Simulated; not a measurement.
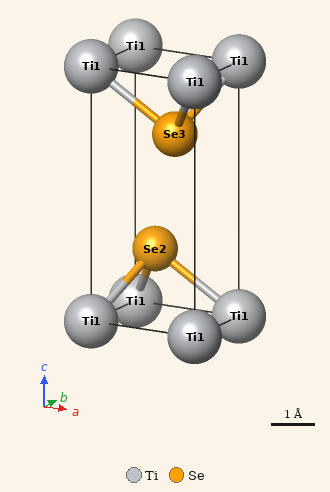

Fig. 1: The starting structure (ball-and-stick view of the cell of the calculation, seen slightly off an axis; atoms are numbered from 1 in the order of the input). Near neighbours in the crystal (not all of them lie inside the picture): Ti has 6 Se at 2.54 Å; Se has 3 Ti at 2.54 Å.

# Geometry relaxation, with input and output: TiSe₂ (part 1 of 2)

- system: TiSe₂ (3 atoms in the cell)
- method: DFT r2SCAN+D3(BJ), scalar-relativistic, plane waves, PAW, no spin polarisation

The structure derives from an entry of the Crystallography Open Database. Figures and captions count atoms from 1; the log counts them from 0 in places.

### What the program printed
```
Warning: the engine holds no damping parameters fitted to this dispersion correction and functional, so the run takes those fitted to r2scan beside the three-body term, which d3bj leaves out (hamiltonian.dispersion, under Limitations)
Warning: output.stress: scf.convergence.dr2_threshold = 1e-7 eV (the SCF's general default) is looser than the 3e-10 eV advised for a printed stress (1e-10 eV for each atom of the cell: 3). What an SCF threshold leaves in a stress goes as its square root, and in the free energy as the threshold itself, and one threshold admits the most on a small cell: of the crystals measured, under no hybrid functional and no lock of the moments, on runs that ended without the residual-converged pass, on stresses that held no estimate of that error, the worst erred by over 100 MPa in a component at 1e-7 eV an atom and by under 5 at 1e-10. Every solve of this run answers to scf.convergence.dr2_threshold, and the tensor of one is reported: a single SCF on the reported geometry and on this run's grids (its basis.xc_grid and basis.ecutrho_ratio typed), with scf.convergence.dr2_threshold at 3e-10 eV or tighter, prints it and tightens no other solve. Else set scf.convergence.dr2_threshold to 3e-10 eV or tighter. The threshold is an SCF's pass mark: one that does not reach it within its budget of iterations ends unconverged, or closes short of it on a stop that the run arms, and scf.convergence.dr2_threshold's page says what that costs each kind of run
Engine: dft, x86_64-unknown-linux-gnu
Pseudopotentials: kind: paw
Pseudopotential: Ti, paw, valence charge 12, recommended cutoff 500 eV (meta_gga), Ti.paw
Pseudopotential: Se, paw, valence charge 16, recommended cutoff 500 eV (meta_gga), Se.paw
Functional definition: r2SCAN
  parameter k0 = 0.174
  parameter k1 = 0.065
  parameter a1 = 4.9479
  exchange = r2scan_x(k0 = k0, k1 = k1, a1 = a1)
  correlation = r2scan_c
Crystal: 3 atoms, lattice volume = 65.012 Å³
Basis set: ecut = 500 eV, 1653 PW (Γ), exchange–correlation on 108×108×180 points (64 copies of the dense FFT grid, shifted against one another)
Bands: 27, of which v1, the nominal top of the filled ones, is band 22 counted from 1 (21 counted from 0)
Symmetry: 12 space group operations
Space group: P-3m1 (ITA 164), of the structure as read, at distance tolerance 4.0e-5 Å
k-points: 100 of 864
Non-local potential: Ti, projectors of the file, l = 0: 3, l = 1: 2, l = 2: 3, l = 3: 1
Non-local potential: Se, projectors of the file, l = 0: 2, l = 1: 2, l = 2: 3, l = 3: 1
PAW form: soft (Blöchl's): semilocal exchange-correlation on the pseudo side does not see the compensation charge
PAW frozen core: Ti, regenerated for the run's functional (the file was generated under x = pbe(κ = 0.804, μ = 0.2195149727645171), c = pbe(β = 0.06672455060314922))
PAW frozen core: Se, regenerated for the run's functional (the file was generated under x = pbe(κ = 0.804, μ = 0.2195149727645171), c = pbe(β = 0.06672455060314922))
PAW one-centre angular grid: Ti, 590 points (default); XC on 160 Gauss nodes
PAW one-centre angular grid: Se, 590 points (default); XC on 160 Gauss nodes
Initial density: superposition of atomic densities (neutral atoms: chi_scale 0, normalization atom), corrected by the library's trained network
Initial wavefunctions: pseudopotential atomic-orbital guess
Functional: x = r2scan, c = r2scan; τ floored in thin density (d = 2e-4 eV/Å³)
SCF iter   1: F=—  HF=-13465.175053 eV  |F-HF|=—  |Δ(HF+E_count)|=         —  Δρ=2.70e-2  dr2=9.57e-1  dr2_τ=3.84e-2  ethr=1.77e-3  ⟨swp⟩=5.6  Hψ=10106  notcnv=0
preconditioner: auto → Kerker (q_TF=auto, 2.556 Å⁻¹)  [metal: Δε(μ)=0.014 eV  Ē_g=7.966 eV  σ=0.050 eV  W_gap=0.16  n_scr=22 (ndim 8)  ℏωp=18.4 eV  f_vac=0.037  D(μ)=0.22/eV (n_scr^D=0)]
SCF iter   2: F=—  HF=-13465.114271 eV  |F-HF|=—  |Δ(HF+E_count)|=   6.08e-2  Δρ=1.08e-2  dr2=7.23e-2  dr2_τ=2.49e-2  ethr=1.77e-3  ⟨swp⟩=2.2  Hψ=4310  notcnv=0  defer=90
preconditioner: auto → LDOS  [insulator: Δε(μ)=0.074 eV  Ē_g=7.463 eV  σ=0.050 eV  W_gap=0.68  n_scr=22 (ndim 8)  ℏωp=18.4 eV  f_vac=0.041  D(μ)=0.42/eV (n_scr^D=2)  ε∞_Penn≈7.1  β→1.0]
SCF iter   3: F=—  HF=-13465.112206 eV  |F-HF|=—  |Δ(HF+E_count)|=   2.06e-3  Δρ=1.91e-3  dr2=3.79e-3  dr2_τ=2.63e-4  ethr=1.64e-4  ⟨swp⟩=2.0  Hψ=4120  notcnv=0  defer=90
SCF iter   4: F=—  HF=-13465.112397 eV  |F-HF|=—  |Δ(HF+E_count)|=   1.91e-4  Δρ=8.47e-4  dr2=9.21e-4  dr2_τ=1.86e-5  ethr=8.61e-6  ⟨swp⟩=2.6  Hψ=4539  notcnv=0  defer=90
SCF iter   5: F=—  HF=-13465.112415 eV  |F-HF|=—  |Δ(HF+E_count)|=   1.76e-5  Δρ=3.27e-4  dr2=6.46e-5  dr2_τ=4.84e-6  ethr=2.09e-6  ⟨swp⟩=2.0  Hψ=3293  notcnv=0  defer=90
SCF iter   6: F=—  HF=-13465.112431 eV  |F-HF|=—  |Δ(HF+E_count)|=   1.66e-5  Δρ=1.11e-4  dr2=6.16e-6  dr2_τ=4.15e-7  ethr=1.47e-7  ⟨swp⟩=2.0  Hψ=3207  notcnv=0  defer=90
SCF iter   7: F=-13465.112433 eV  HF=-13465.112433 eV  |F-HF|=2.03e-8  |Δ(HF+E_count)|=   1.51e-6  Δρ=1.53e-5  dr2=1.69e-7  dr2_τ=5.92e-9  ethr=5.68e-9  ⟨swp⟩=8.3  Hψ=10633  notcnv=0
SCF 1 converged in 7 iterations: F = -13465.112433 eV  dr2 = 1.69e-7
  greatest PAW one-centre occupation: 1.000 electrons in one spin orbital (limit 2), on the Ti atom at site 0 (counted from 0), in its partial waves of l = 1
relax step   1: F+E_penalty+E_count = -13465.11243292 eV  Δ(F+E_penalty+E_count) = +0.000e0 eV  max|allowed force component| = 9.576e-2 eV/Å  Δτ_max = 0.0000 Å  (7 SCF iters, dr2 threshold 2.50e-6 eV, accepted)
Initial density: handed on by an earlier stage of this run
Initial wavefunctions: those handed on with the density
iter 1 solved again at ethr=1.21e-6 eV; its pass at ethr=3.10e-3 eV (dr2=5.33e-4 eV) is discarded
SCF iter   1: F=—  HF=-13465.111994 eV  |F-HF|=—  |Δ(HF+E_count)|=         —  Δρ=9.95e-4  dr2=5.08e-4  dr2_τ=1.13e-3  ethr=1.21e-6  ⟨swp⟩=2.0  Hψ=8778  notcnv=0  defer=85
preconditioner: auto → LDOS  [metal: Δε(μ)=0.008 eV  Ē_g=7.529 eV  σ=0.050 eV  W_gap=0.09  n_scr=22 (ndim 8)  ℏωp=18.4 eV  f_vac=0.037  D(μ)=0.60/eV (n_scr^D=2)  β→1.0]
SCF iter   2: F=—  HF=-13465.112558 eV  |F-HF|=—  |Δ(HF+E_count)|=   5.64e-4  Δρ=6.22e-4  dr2=4.62e-4  dr2_τ=4.87e-6  ethr=1.15e-6  ⟨swp⟩=2.0  Hψ=5126  notcnv=0  defer=85
SCF iter   3: F=—  HF=-13465.112413 eV  |F-HF|=—  |Δ(HF+E_count)|=   1.45e-4  Δρ=1.08e-4  dr2=1.55e-5  dr2_τ=3.37e-7  ethr=1.05e-6  ⟨swp⟩=2.2  Hψ=3608  notcnv=0  defer=85
SCF iter   4: F=—  HF=-13465.112414 eV  |F-HF|=—  |Δ(HF+E_count)|=   1.12e-6  Δρ=7.64e-5  dr2=7.04e-6  dr2_τ=3.07e-7  ethr=3.53e-8  ⟨swp⟩=2.0  Hψ=3215  notcnv=0  defer=85
SCF iter   5: F=—  HF=-13465.112414 eV  |F-HF|=—  |Δ(HF+E_count)|=   2.57e-7  Δρ=2.66e-5  dr2=6.70e-7  dr2_τ=6.98e-8  ethr=1.60e-8  ⟨swp⟩=1.9  Hψ=2886  notcnv=0  defer=85
SCF iter   6: F=-13465.112414 eV  HF=-13465.112414 eV  |F-HF|=5.01e-8  |Δ(HF+E_count)|=   1.21e-8  Δρ=9.18e-6  dr2=7.22e-8  dr2_τ=6.18e-10  ethr=1.30e-9  ⟨swp⟩=6.9  Hψ=8885  notcnv=0
SCF 2 converged in 6 iterations: F = -13465.112414 eV  dr2 = 7.22e-8
relax step   2: F+E_penalty+E_count = -13465.11241390 eV  Δ(F+E_penalty+E_count) = +1.902e-5 eV  max|allowed force component| = 9.671e-2 eV/Å  Δτ_max = 0.0154 Å  (6 SCF iters, dr2 threshold 5.73e-7 eV, rejected (line search))
SCF iter   1: F=—  HF=-13465.111779 eV  |F-HF|=—  |Δ(HF+E_count)|=         —  Δρ=1.00e-3  dr2=5.13e-4  dr2_τ=1.13e-3  ethr=1.15e-5  ⟨swp⟩=2.0  Hψ=5515  notcnv=0  defer=85
preconditioner: auto → LDOS  [insulator: Δε(μ)=0.080 eV  Ē_g=7.558 eV  σ=0.050 eV  W_gap=0.51  n_scr=22 (ndim 8)  ℏωp=18.4 eV  f_vac=0.042  D(μ)=0.62/eV (n_scr^D=2)  ε∞_Penn≈6.9  β→1.0]
SCF iter   2: F=—  HF=-13465.112578 eV  |F-HF|=—  |Δ(HF+E_count)|=   7.99e-4  Δρ=6.57e-4  dr2=4.67e-4  dr2_τ=6.49e-6  ethr=1.17e-6  ⟨swp⟩=2.0  Hψ=6007  notcnv=0  defer=85
SCF iter   3: F=—  HF=-13465.112430 eV  |F-HF|=—  |Δ(HF+E_count)|=   1.49e-4  Δρ=1.05e-4  dr2=1.01e-5  dr2_τ=3.60e-7  ethr=1.06e-6  ⟨swp⟩=2.1  Hψ=3591  notcnv=0  defer=85
SCF iter   4: F=—  HF=-13465.112433 eV  |F-HF|=—  |Δ(HF+E_count)|=   3.25e-6  Δρ=4.60e-5  dr2=2.20e-6  dr2_τ=9.22e-8  ethr=2.29e-8  ⟨swp⟩=2.5  Hψ=4025  notcnv=0  defer=85
SCF iter   5: F=—  HF=-13465.112433 eV  |F-HF|=—  |Δ(HF+E_count)|=   3.44e-7  Δρ=3.77e-5  dr2=1.84e-6  dr2_τ=9.13e-8  ethr=5.00e-9  ⟨swp⟩=2.0  Hψ=3210  notcnv=0  defer=85
SCF iter   6: F=—  HF=-13465.112433 eV  |F-HF|=—  |Δ(HF+E_count)|=   1.45e-7  Δρ=1.29e-5  dr2=2.06e-7  dr2_τ=9.19e-10  ethr=4.19e-9  ⟨swp⟩=1.7  Hψ=2696  notcnv=0  defer=85
SCF iter   7: F=-13465.112433 eV  HF=-13465.112433 eV  |F-HF|=7.94e-9  |Δ(HF+E_count)|=   1.61e-8  Δρ=2.64e-6  dr2=9.21e-9  dr2_τ=5.95e-11  ethr=2.27e-10  ⟨swp⟩=7.1  Hψ=8760  notcnv=0
SCF 3 converged in 7 iterations: F = -13465.112433 eV  dr2 = 9.21e-9
relax step   3: F+E_penalty+E_count = -13465.11243299 eV  Δ(F+E_penalty+E_count) = -6.719e-8 eV  max|allowed force component| = 9.588e-2 eV/Å  Δτ_max = 0.0000 Å  (7 SCF iters, accepted)
SCF iter   1: F=—  HF=-13465.111987 eV  |F-HF|=—  |Δ(HF+E_count)|=         —  Δρ=1.00e-3  dr2=5.17e-4  dr2_τ=1.14e-3  ethr=1.17e-5  ⟨swp⟩=2.0  Hψ=5515  notcnv=0  defer=85
SCF iter   2: F=—  HF=-13465.112556 eV  |F-HF|=—  |Δ(HF+E_count)|=   5.70e-4  Δρ=6.45e-4  dr2=4.63e-4  dr2_τ=5.84e-6  ethr=1.17e-6  ⟨swp⟩=2.0  Hψ=6006  notcnv=0  defer=85
SCF iter   3: F=—  HF=-13465.112409 eV  |F-HF|=—  |Δ(HF+E_count)|=   1.48e-4  Δρ=1.06e-4  dr2=1.20e-5  dr2_τ=3.37e-7  ethr=1.05e-6  ⟨swp⟩=2.2  Hψ=3603  notcnv=0  defer=85
SCF iter   4: F=—  HF=-13465.112410 eV  |F-HF|=—  |Δ(HF+E_count)|=   1.31e-6  Δρ=5.77e-5  dr2=3.86e-6  dr2_τ=1.52e-7  ethr=2.73e-8  ⟨swp⟩=2.0  Hψ=3307  notcnv=0  defer=85
SCF iter   5: F=—  HF=-13465.112410 eV  |F-HF|=—  |Δ(HF+E_count)|=   1.85e-7  Δρ=3.78e-5  dr2=1.74e-6  dr2_τ=1.01e-7  ethr=8.77e-9  ⟨swp⟩=2.0  Hψ=3150  notcnv=0  defer=85
SCF iter   6: F=-13465.112410 eV  HF=-13465.112410 eV  |F-HF|=3.15e-7  |Δ(HF+E_count)|=   1.00e-7  Δρ=1.76e-5  dr2=3.58e-7  dr2_τ=1.68e-9  ethr=1.31e-9  ⟨swp⟩=6.1  Hψ=9179  notcnv=0
SCF 4 converged in 6 iterations: F = -13465.112410 eV  dr2 = 3.58e-7
relax step   4: F+E_penalty+E_count = -13465.11240982 eV  Δ(F+E_penalty+E_count) = +2.316e-5 eV  max|allowed force component| = 9.691e-2 eV/Å  Δτ_max = 0.0154 Å  (6 SCF iters, dr2 threshold 5.75e-7 eV, rejected (line search))
SCF iter   1: F=—  HF=-13465.113010 eV  |F-HF|=—  |Δ(HF+E_count)|=         —  Δρ=5.12e-4  dr2=1.34e-4  dr2_τ=2.95e-4  ethr=3.06e-6  ⟨swp⟩=2.0  Hψ=5515  notcnv=0  defer=85
preconditioner: auto → LDOS  [metal: Δε(μ)=0.011 eV  Ē_g=7.542 eV  σ=0.050 eV  W_gap=0.12  n_scr=22 (ndim 8)  ℏωp=18.4 eV  f_vac=0.039  D(μ)=0.61/eV (n_scr^D=2)  β→1.0]
SCF iter   2: F=—  HF=-13465.113202 eV  |F-HF|=—  |Δ(HF+E_count)|=   1.92e-4  Δρ=3.44e-4  dr2=1.22e-4  dr2_τ=1.91e-6  ethr=3.06e-7  ⟨swp⟩=2.0  Hψ=5604  notcnv=0  defer=85
SCF iter   3: F=—  HF=-13465.113164 eV  |F-HF|=—  |Δ(HF+E_count)|=   3.86e-5  Δρ=5.50e-5  dr2=2.25e-6  dr2_τ=1.10e-7  ethr=2.78e-7  ⟨swp⟩=2.1  Hψ=3606  notcnv=0  defer=85
SCF iter   4: F=—  HF=-13465.113165 eV  |F-HF|=—  |Δ(HF+E_count)|=   1.24e-6  Δρ=1.68e-5  dr2=2.06e-7  dr2_τ=8.17e-9  ethr=5.12e-9  ⟨swp⟩=3.0  Hψ=4811  notcnv=0  defer=85
SCF iter   5: F=—  HF=-13465.113165 eV  |F-HF|=—  |Δ(HF+E_count)|=   1.24e-7  Δρ=1.72e-5  dr2=4.11e-7  dr2_τ=1.69e-8  ethr=2.27e-10  ⟨swp⟩=7.4  Hψ=10420  notcnv=0
SCF iter   6: F=-13465.113165 eV  HF=-13465.113165 eV  |F-HF|=1.32e-9  |Δ(HF+E_count)|=   4.02e-8  Δρ=9.16e-7  dr2=5.08e-10  dr2_τ=1.47e-10  ethr=2.27e-10  ⟨swp⟩=2.7  Hψ=8585  notcnv=0
SCF 5 converged in 6 iterations: F = -13465.113165 eV  dr2 = 5.08e-10
relax step   5: F+E_penalty+E_count = -13465.11316486 eV  Δ(F+E_penalty+E_count) = -7.319e-4 eV  max|allowed force component| = 1.115e-3 eV/Å  Δτ_max = 0.0076 Å  (6 SCF iters, accepted)
iter 1 solved again at ethr=1.16e-12 eV; its pass at ethr=3.10e-3 eV (dr2=5.11e-10 eV) is discarded
SCF iter   1: F=—  HF=-13465.113165 eV  |F-HF|=—  |Δ(HF+E_count)|=         —  Δρ=9.16e-7  dr2=5.11e-10  dr2_τ=1.48e-10  ethr=1.16e-12  ⟨swp⟩=1.0  Hψ=9783  notcnv=0
preconditioner: auto → LDOS  [metal: Δε(μ)=0.011 eV  Ē_g=7.543 eV  σ=0.050 eV  W_gap=0.12  n_scr=22 (ndim 8)  ℏωp=18.4 eV  f_vac=0.039  D(μ)=0.61/eV (n_scr^D=2)  β→1.0]
SCF iter   2: F=-13465.113165 eV  HF=-13465.113165 eV  |F-HF|=2.24e-9  |Δ(HF+E_count)|=  2.69e-10  Δρ=1.10e-6  dr2=1.31e-9  dr2_τ=6.07e-11  ethr=1.16e-12  ⟨swp⟩=3.0  Hψ=7388  notcnv=0
SCF 6 converged in 2 iterations: F = -13465.113165 eV  dr2 = 1.31e-9
```

The r2SCAN+D3(BJ) relaxation behind this (3 atoms in its input) needed 53 s of wall time on 4 threads of Intel Xeon at 2.5 GHz (Skylake/Cascade Lake), with a peak memory of 0.79 GiB. The command was `dft run input.yaml --threads 4 --pin off --max-ram 10240MiB --backend cpu --events-out ev --progress --plain --runs-dir out`. The host was shared with other jobs. The program was a development build.
